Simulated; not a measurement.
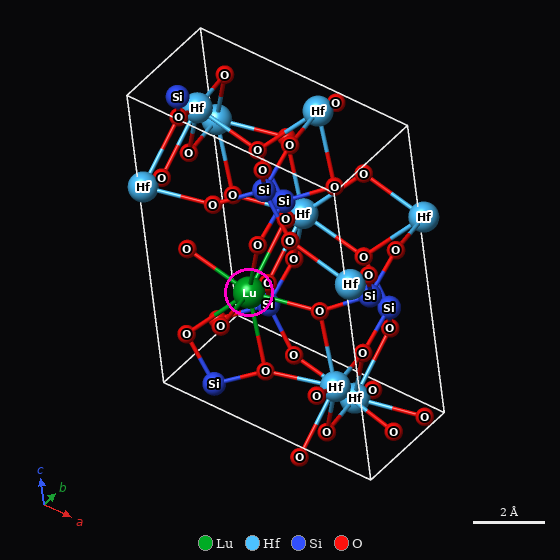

Crystal structure, ball-and-stick style, seen slightly off an axis. The wireframe shows the supercell. The host is HfSiO4, in a cell of 36 sites, and the cell is neutral. A ring marks the defect's site.

What kind of defect was put in?

Lutetium on a hafnium site (a substitutional impurity). It is bonded to eight O at about 2.1 to 2.3 Å. Some metal-metal contacts may not be counted.

The atoms were relaxed in the host's cell with DFT PBEsol, scalar-relativistic, plane waves, PAW.

Time and hardware: the PBEsol relaxation behind this (36 atoms in its input) took 86 s on 8 threads of Arm Neoverse V1, with a peak memory of 2.5 GiB. The machine was shared, and the program was a development build.
